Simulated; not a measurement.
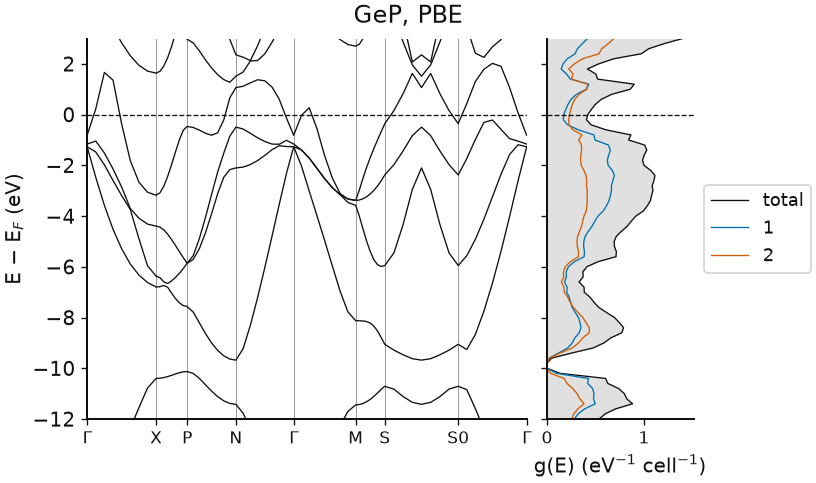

Band structure and density of states. Energies are counted from the Fermi level. The path runs straight from each named point to the next. The partial curves are projected on Löwdin-orthogonalised atomic shells.

Calculation on GeP, space group I4mm, 2 atoms in the cell.

Method: DFT, PBE, PAW with the program's default frozen-core files, scalar-relativistic, no spin polarisation, 13×13×13 k mesh, 420 eV cutoff.

Question: Assign each number in the legend. The candidates: Ge, P.

Answer: 1 is P; 2 is Ge.

Question: Does this material conduct, going by its bands?

Answer: A metal: 1 band crosses the Fermi level along this path.

Run time: the run behind this (2 atoms in its input) needed 26 s of wall time on one thread (processor not recorded). The program was a development build.
